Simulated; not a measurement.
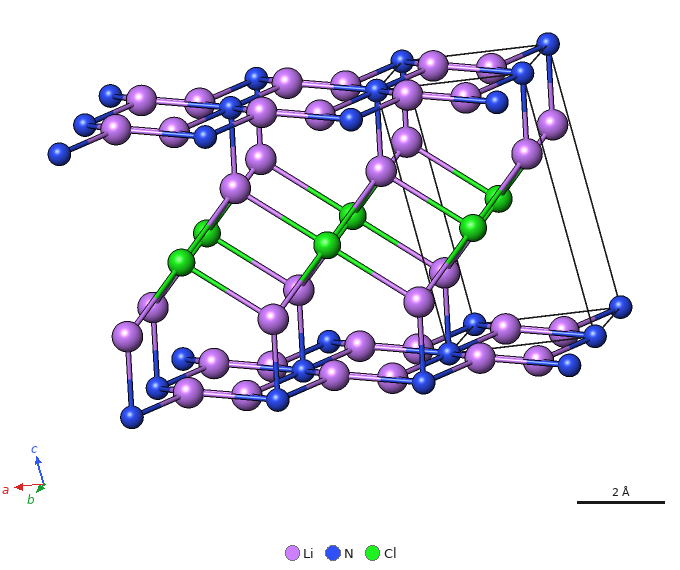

**Figure 1.** The structure as given in the input (ball-and-stick view of the reduced cell, repeated 3 × 2 × 1, seen at an oblique angle).

Band-structure calculation of Li₄NCl

System: Li₄NCl (P-1, 6 atoms in the cell).
Method: DFT, PBE, plane waves, PAW, no spin polarisation.

The structure derives from a Materials Project entry. The geometry comes from this level: r2SCAN (a point of a series of strains). It belongs to a series of runs on one base structure; here: shear_xy strain -1.7%.

### What the program printed
```
basis.fft_grid_basis auto: the FFT boxes are laid along the combinations [[1, -1, 0], [1, 0, 0], [-1, 0, 1]] of the cell's own vectors, 3.625, 6.891 and 3.598 Å long. The dense box has 25×48×25 points. Along the cell's own vectors, as sized, it would have 48×48×48, 3.69 times as many. basis.fft_grid_basis: typed keeps the cell's own vectors: state it where this run's energies or levels are differenced outside the engine with another run's, or held beside a run that keeps those vectors. Those combinations have planes normal to reciprocal vector 3, as the cell's own vectors have. Each planar average written beside output.write_density, output.write_potential has a row for each plane of the box: 25. The volumetric files lie along those combinations, not along the cell's own vectors: a cube or XSF file states them, and fields.json those of NumPy files.
scf.n_extra_bands = 5 over 12 filled bands (N_el = 24.0): the run solves 17 bands
Engine: dft, aarch64-unknown-linux-gnu
Pseudopotentials: kind: paw
Pseudopotential: Li, paw, valence charge 3, recommended cutoff 420 eV (normal), Li.paw
Pseudopotential: N, paw, valence charge 5, recommended cutoff 420 eV (normal), N.paw
Pseudopotential: Cl, paw, valence charge 7, recommended cutoff 420 eV (normal), Cl.paw
Functional definition: PBE
  parameter kappa = 0.804
  parameter beta = 0.06672455060314922
  exchange = pbe_x(kappa = kappa, mu = beta*pi^2/3)
  correlation = pbe_c(beta = beta)
Crystal: 6 atoms, lattice volume = 74.755 Å³
Basis set: ecut = 420 eV, 1447 PW (Γ), FFT grids on a1−a2, a1, −a1+a3, exchange–correlation on 50×96×50 points (8 copies of the dense FFT grid, shifted against one another)
Bands: 17, of which v1, the nominal top of the filled ones, is band 12 counted from 1 (11 counted from 0)
Symmetry: 2 space group operations
Space group: P-1 (ITA 2), of the structure as read, at distance tolerance 4.2e-5 Å
k-points: 260 of 512
Non-local potential: Li, projectors of the file, l = 0: 3, l = 1: 2, l = 2: 1
Non-local potential: N, projectors of the file, l = 0: 2, l = 1: 2, l = 2: 1
Non-local potential: Cl, projectors of the file, l = 0: 2, l = 1: 2, l = 2: 2
PAW form: soft (Blöchl's): semilocal exchange-correlation on the pseudo side does not see the compensation charge
PAW one-centre angular grid: Li, 110 points (default); XC on 64 Gauss nodes
PAW one-centre angular grid: N, 110 points (default); XC on 64 Gauss nodes
PAW one-centre angular grid: Cl, 110 points (default); XC on 64 Gauss nodes
Initial density: superposition of atomic densities (neutral atoms: chi_scale 0, normalization atom), corrected by the library's trained network
Initial wavefunctions: pseudopotential atomic-orbital guess
Functional: x = pbe(κ = 0.804, μ = 0.2195149727645171), c = pbe(β = 0.06672455060314922)
SCF iter   1: F=—  HF=-2287.504540 eV  |F-HF|=—  |Δ(HF+E_count)|=         —  Δρ=1.02e-3  dr2=1.74e-3  ethr=1.77e-3  ⟨swp⟩=6.3  Hψ=21686  notcnv=0
preconditioner: auto → none  [insulator: Δε(μ)=1.873 eV  Ē_g=11.111 eV  σ=0.020 eV  W_gap=1.00  n_scr=16 (ndim 8)  ℏωp=17.2 eV  f_vac=0.000  D(μ)=0.00/eV (n_scr^D=0)  ε∞_Penn≈3.4]
SCF iter   2: F=—  HF=-2287.504288 eV  |F-HF|=—  |Δ(HF+E_count)|=   2.52e-4  Δρ=4.24e-4  dr2=2.94e-4  ethr=7.27e-6  ⟨swp⟩=2.1  Hψ=8576  notcnv=0  defer=44
SCF iter   3: F=—  HF=-2287.504378 eV  |F-HF|=—  |Δ(HF+E_count)|=   9.04e-5  Δρ=1.79e-4  dr2=2.04e-5  ethr=1.22e-6  ⟨swp⟩=2.0  Hψ=5738  notcnv=0  defer=44
SCF iter   4: F=—  HF=-2287.504445 eV  |F-HF|=—  |Δ(HF+E_count)|=   6.61e-5  Δρ=4.35e-5  dr2=1.36e-6  ethr=8.50e-8  ⟨swp⟩=2.0  Hψ=5701  notcnv=0  defer=45
SCF iter   5: F=—  HF=-2287.504445 eV  |F-HF|=—  |Δ(HF+E_count)|=   8.17e-7  Δρ=1.48e-5  dr2=1.77e-7  ethr=5.67e-9  ⟨swp⟩=2.0  Hψ=6212  notcnv=0  defer=45
SCF iter   6: F=-2287.504445 eV  HF=-2287.504445 eV  |F-HF|=9.97e-9  |Δ(HF+E_count)|=   5.87e-8  Δρ=4.42e-6  dr2=1.44e-8  ethr=4.17e-10  ⟨swp⟩=11.6  Hψ=25870  notcnv=0
SCF 1 converged in 6 iterations: F = -2287.504445 eV  dr2 = 1.44e-8
  greatest PAW one-centre occupation: 1.000 electrons in one spin orbital (limit 2), on the Li atom at site 3 (counted from 0), in its partial waves of l = 0
NSCF: frozen V_eff on 8 k-points
SCF converged after 6 iterations
Free energy (F): -2287.504445 eV
Harris-Foulkes:  -2287.504445 eV  (|F-HF|=9.97e-9)
Internal energy: -2287.504445 eV  (E = F + TS)
E sigma→0 (E₀):  -2287.504445 eV
Fermi energy:    4.984452 eV
--- Per-component energies (eV) ---
  E_band       = -356.479182
  E_kinetic    = 382.325719
  E_local      = -960.734761  (includes V_loc(G=0)·N_el)
  E_nonlocal   = -58.513601
  E_hartree    = 301.886444
  E_xc         = -212.715634
  E_vxc        = -257.109111  (∫ρ·V_xc dr)
  E_paw        = -870.375958  (= ΣΔE_a)
  E_vpaw       = -66.222890  (= ΣTr[D̂ρ^β])
  E_aug_tail   = 0.000200  (compensation charges beyond the density's cutoff)
  E_ewald      = -869.376854
  E_smearing   = -0.000000  (= −TS)
  E_closure    = 0.000000  (closes the sum)
  Σ components = -2287.504445   (vs F -2287.504445, Δ=0.00e0)
--- Forces (eV/Å), atoms counted from 1 ---
  atom   1  Li    -0.00234796    -0.00000445    -0.00914918
  atom   2  Li     0.00234796     0.00000445     0.00914918
  atom   3  Li     0.00035944     0.00131366    -0.01118210
  atom   4  Li    -0.00035944    -0.00131366     0.01118210
  atom   5  N      0.00000000     0.00000000     0.00000000
  atom   6  Cl     0.00000000     0.00000000     0.00000000
  max |Σ_I F_I| component: 0.00e0 eV/Å
--- Stress (GPa, compression-positive) ---
        0.991412       0.610407      -0.012488
        0.610407       0.975428      -0.002357
       -0.012488      -0.002355       0.929954
  P = ⅓ Tr σ = 0.9656 GPa (9.656 kbar)
--- Band table (eV; the first three rows and the last of 260) ---
  k-point 0: bands = ["-41.4889", "-41.4851", "-40.3909", "-40.0955", "-12.9945", "-7.4087", "-1.6885", "-0.0575", "0.0092", "2.5203", "4.0436", "4.0577", "6.0536", "8.2818", "9.7742", "10.6308", "10.8126"]
  k-point 1: bands = ["-41.4884", "-41.4849", "-40.3808", "-40.1053", "-12.9402", "-7.3938", "-1.6196", "-0.4498", "-0.1163", "2.5941", "3.6324", "3.8732", "6.5407", "8.7416", "9.2803", "10.6484", "11.0227"]
  k-point 2: bands = ["-41.4872", "-41.4845", "-40.3527", "-40.1325", "-12.8038", "-7.3573", "-1.4708", "-1.2908", "-0.3271", "2.7610", "2.9463", "3.4959", "7.3448", "8.4601", "9.4960", "10.3961", "11.2823"]
  k-point 259: bands = ["-41.4880", "-41.4860", "-40.3909", "-40.0955", "-12.9945", "-7.4211", "-1.4904", "-0.0563", "0.0105", "1.9205", "4.0242", "4.0392", "6.9465", "8.1019", "9.3993", "10.8860", "11.0689"]
```

### File bands.tsv
```
# k_distance	band_0	band_1	band_2	band_3	band_4	band_5	band_6	band_7	band_8	band_9	band_10	band_11	band_12	band_13	band_14	band_15	band_16
# fermi_ev = 4.984452
# lock_threshold_ev = 1e-6
# [0, 0, 0] at k_distance = 0.000000
# [0.5, 0.5, 0.5] at k_distance = 0.478160
# [0.8164235126, 0.1835764874, 0.5] at k_distance = 1.575257
# [0.5, -0.1835764874, 0.1835764874] at k_distance = 1.909583
# [0.5, 0, 0] at k_distance = 2.541290
# [0.3417882437, -0.3417882437, 0] at k_distance = 3.150896
# [0.6582117563, 0, 0.3417882437] at k_distance = 3.473748
# [0.5, 0, 0.5] at k_distance = 4.026390
# levels_relative_to = fermi_ev
# free_energy_ev = -2287.504445
# largest_residual_norms_ev = 3.852e-4 3.532e-4 4.525e-4 4.294e-4 6.617e-4 4.037e-4 9.885e-4 7.199e-4 9.238e-4 9.362e-4 8.830e-4 8.402e-4 8.935e-4 5.098e-4 8.134e-4 1.562e-3 2.501e-3
0.000000	-46.473361	-46.469560	-45.375343	-45.079931	-17.978960	-12.393138	-6.672915	-5.041992	-4.975225	-2.464111	-0.940847	-0.926800	1.069132	3.297359	4.789708	5.646394	5.828112
0.478160	-46.472463	-46.470458	-45.375342	-45.079927	-17.978963	-12.405597	-6.474845	-5.040755	-4.973956	-3.063967	-0.960284	-0.945243	1.962044	3.117474	4.414849	5.901587	6.084431
1.575257	-46.468999	-46.468796	-45.235594	-45.217125	-17.529311	-12.276738	-6.848317	-6.639206	-6.104967	-2.497889	-2.468231	-1.543845	2.340068	2.882732	4.558028	5.821751	6.065185
1.909583	-46.468971	-46.468848	-45.236436	-45.216312	-17.531038	-12.277268	-6.841563	-6.639976	-6.108256	-2.490676	-2.470853	-1.547513	2.344313	2.892064	4.551402	5.841654	6.119499
2.541290	-46.469664	-46.468485	-45.274499	-45.178272	-17.567581	-12.285286	-7.334412	-6.117627	-5.637176	-2.887218	-1.988169	-1.696495	2.619778	2.713381	4.146556	5.124871	5.686879
3.150896	-46.469029	-46.468748	-45.231012	-45.221696	-17.527741	-12.276318	-6.804941	-6.693010	-6.102942	-2.519260	-2.467497	-1.539727	2.367330	2.993632	4.352963	5.946547	6.123710
3.473748	-46.468998	-46.468794	-45.231525	-45.221200	-17.528709	-12.276600	-6.803613	-6.690915	-6.105165	-2.505312	-2.478740	-1.540812	2.369313	3.001902	4.341703	6.013849	6.112478
4.026390	-46.469546	-46.468984	-45.276656	-45.176591	-17.593604	-12.292674	-7.347711	-6.199097	-5.533619	-2.614317	-1.829206	-1.624204	0.904088	3.805853	4.017349	5.352233	5.732988
```

### File rho_z.tsv
```
# z_ang	rho[e/angstrom^3]
# format = dft-planar-average/11
# lattice	1.803341610	1.030708299	6.570169599
# lattice	-1.821444079	1.062062695	6.570169599
# lattice	0.018102469	-2.092770994	6.570169599
# sites	6
# site	3	-0.007549243	-0.000075921	17.806250370
# site	3	0.007549243	0.000075921	1.904258426
# site	3	-0.007512543	0.000165191	12.922897907
# site	3	0.007512543	-0.000165191	6.787610889
# site	7	0.000000000	0.000000000	0.000000000
# site	17	-0.000000000	0.000000000	9.855254398
0.000000	3.851282e-1
0.275818	3.882173e-1
0.551636	3.844136e-1
0.827453	3.524439e-1
1.103271	2.963915e-1
1.379089	2.510263e-1
1.654907	2.491098e-1
1.930724	2.900911e-1
2.206542	3.402627e-1
2.482360	3.615446e-1
2.758178	3.418550e-1
3.033995	2.993529e-1
3.309813	2.658445e-1
3.585631	2.658445e-1
3.861449	2.993529e-1
4.137266	3.418550e-1
4.413084	3.615446e-1
4.688902	3.402627e-1
4.964720	2.900911e-1
5.240537	2.491098e-1
5.516355	2.510263e-1
5.792173	2.963915e-1
6.067991	3.524439e-1
6.343808	3.844136e-1
6.619626	3.882173e-1
```

### File v_z.tsv
```
# z_ang	v_es[eV]	v_tot[eV]
# format = dft-planar-average/11
# xc	pbe
# density_cutoff_ev	1680
# datasets	Li=:simpson_from_first_knot:soft	N=:simpson_from_first_knot:soft	Cl=:simpson_from_first_knot:soft
# lattice	1.803341610	1.030708299	6.570169599
# lattice	-1.821444079	1.062062695	6.570169599
# lattice	0.018102469	-2.092770994	6.570169599
# sites	6
# site	3	-0.007549243	-0.000075921	17.806250370
# site	3	0.007549243	0.000075921	1.904258426
# site	3	-0.007512543	0.000165191	12.922897907
# site	3	0.007512543	-0.000165191	6.787610889
# site	7	0.000000000	0.000000000	0.000000000
# site	17	-0.000000000	0.000000000	9.855254398
0.000000	4.020341e-1	-8.028373e0
0.275818	5.902657e-1	-7.824905e0
0.551636	1.135488e0	-7.242823e0
0.827453	1.858153e0	-6.478893e0
1.103271	2.472659e0	-5.856428e0
1.379089	2.832066e0	-5.524578e0
1.654907	2.807365e0	-5.589536e0
1.930724	2.342222e0	-6.131422e0
2.206542	1.653961e0	-6.904823e0
2.482360	9.353779e-1	-7.678818e0
2.758178	3.776518e-1	-8.275564e0
3.033995	1.385546e-2	-8.639532e0
3.309813	-1.924189e-1	-8.814440e0
3.585631	-1.924189e-1	-8.814440e0
3.861449	1.385546e-2	-8.639532e0
4.137266	3.776518e-1	-8.275564e0
4.413084	9.353779e-1	-7.678818e0
4.688902	1.653961e0	-6.904823e0
4.964720	2.342222e0	-6.131422e0
5.240537	2.807365e0	-5.589536e0
5.516355	2.832066e0	-5.524578e0
5.792173	2.472659e0	-5.856428e0
6.067991	1.858153e0	-6.478893e0
6.343808	1.135488e0	-7.242823e0
6.619626	5.902657e-1	-7.824905e0
```

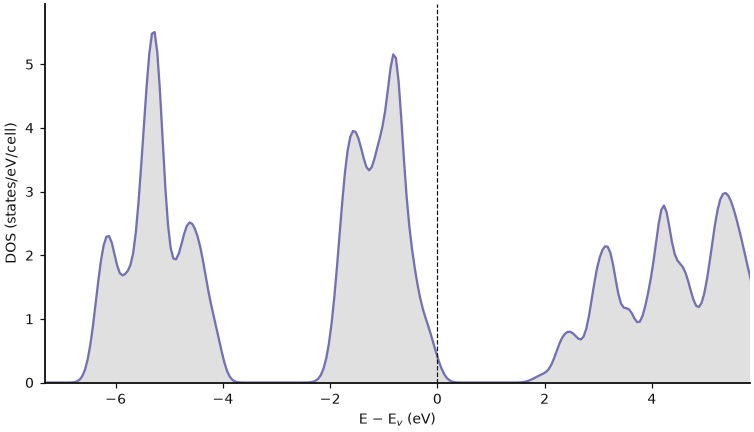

**Figure 2.** Density of states (the curve is built from the levels of the k mesh with Gaussians 0.3 eV wide, which also blur the band edges), with energies from the valence-band top. There is a gap of 1.83 eV on the k-point mesh. Small ripples come from the finite k-point mesh.

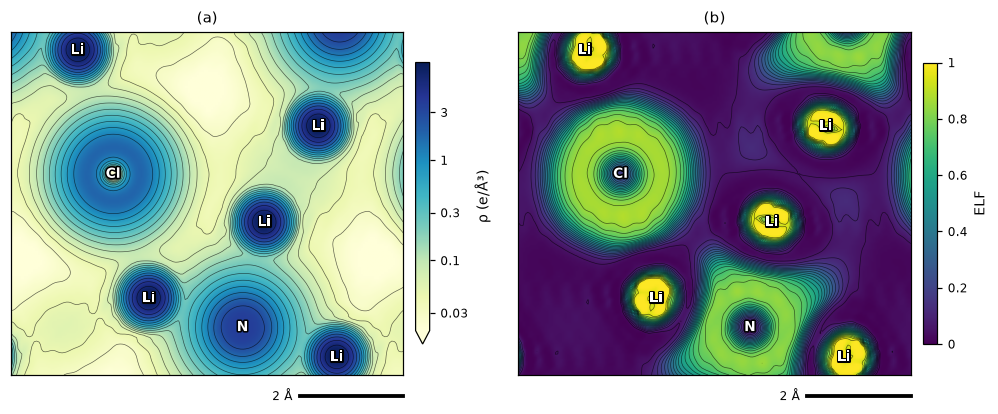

**Figure 3.** (a) valence pseudo-density; (b) ELF on the (11̄0) plane of the conventional cell. The section cuts through Li, N and Cl sites. Li–N (1.90 Å): ρ at the midpoint is about 0.48 e/Å³; the ELF is about 0.65 at the midpoint. Li–N (2.08 Å): ρ is about 0.36 e/Å³ halfway; the ELF is about 0.65 at the midpoint. Away from the nuclei the density in this plane falls to 0.02 e/Å³ at its lowest. The strong features right at Li lie inside the PAW spheres (semicore, d or f shells) and say nothing about bonding. The fields are those of the smooth PAW valence density.

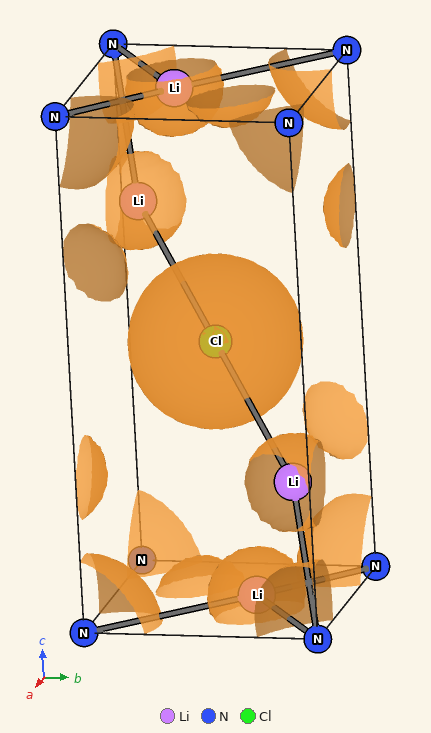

**Figure 4.** Isosurface of the valence charge density (pseudo) at 0.5 e/Å³ (orange), seen slightly off an axis. Sticks mark near contacts. The outline is the cell set on symmetry axes. At this value the density breaks into separate islands; it holds about 70 % of the electrons treated as valence (semicore included). It is pinched off along the Li–N (1.90 Å), Li–Cl (2.50 Å), Li–N (2.08 Å) and Li–N (2.13 Å) contacts. On the grid the lowest density along these lines, outside the cores, is 0.39 e/Å³ (Li–N, 1.90 Å), 0.1 e/Å³ (Li–Cl, 2.50 Å), 0.29 e/Å³ (Li–N, 2.08 Å) and 0.25 e/Å³ (Li–N, 2.13 Å).

The run was set up as follows.

### Input file
```yaml
crystal:
  lattice:
    - [1.8033416102, 1.0307082987, 6.5701695988]
    - [-1.8214440793, 1.0620626949, 6.5701695988]
    - [0.0181024691, -2.0927709936, 6.5701695988]
  atoms:
    - { symbol: Li, position: [0.901283167, 0.9054491869, 0.9034336627] }
    - { symbol: Li, position: [0.098716833, 0.0945508131, 0.0965663373] }
    - { symbol: Li, position: [0.6535785756, 0.6577231935, 0.6556029984] }
    - { symbol: Li, position: [0.3464214244, 0.3422768065, 0.3443970016] }
    - { symbol: "N", position: [0.0, 0.0, 0.0] }
    - { symbol: Cl, position: [0.5, 0.5, 0.5] }
kpoints:
  mp_grid: { grid: [8, 8, 8] }
  band_path:
    path:
      - [0.0, 0.0, 0.0]
      - [0.5, 0.5, 0.5]
      - [0.8164235126, 0.1835764874, 0.5]
      - [0.5, -0.1835764874, 0.1835764874]
      - [0.5, 0.0, 0.0]
      - [0.3417882437, -0.3417882437, 0.0]
      - [0.6582117563, 0.0, 0.3417882437]
      - [0.5, 0.0, 0.5]
    npoints: 1
hamiltonian:
  xc: pbe
scf:
  occupations: { method: fermi_dirac, width: 0.02 }
  n_extra_bands: 5
output:
  forces: true
  stress: true
  eigenvalues: true
  write_density: true
  write_potential: true
  elf: true
  volumetric_format: npy
```

Run as:
```bash
dft run input.yaml --threads 4 --pin off --max-ram 4608MiB --backend cpu --events-out ev --progress --plain --runs-dir out
```

### Key numbers

| quantity | value |
| --- | --- |
| outcome | converged |
| space group (tolerance 0.01 Å) | P-1 (2) |
| electrons treated | 24 |
| free energy | −2287.5044 eV |
| Fermi energy | 4.984 eV |
| gap on the k-point mesh | 1.83 eV |
| pressure | 0.97 GPa |
| largest force (length of the vector) | 0.011 eV/Å |
| hardware | 4 threads of Arm Neoverse N1, 98 GiB of memory available, shared host |
| wall time | 12 s (CPU time 44 s) |
| peak memory | 0.55 GiB |
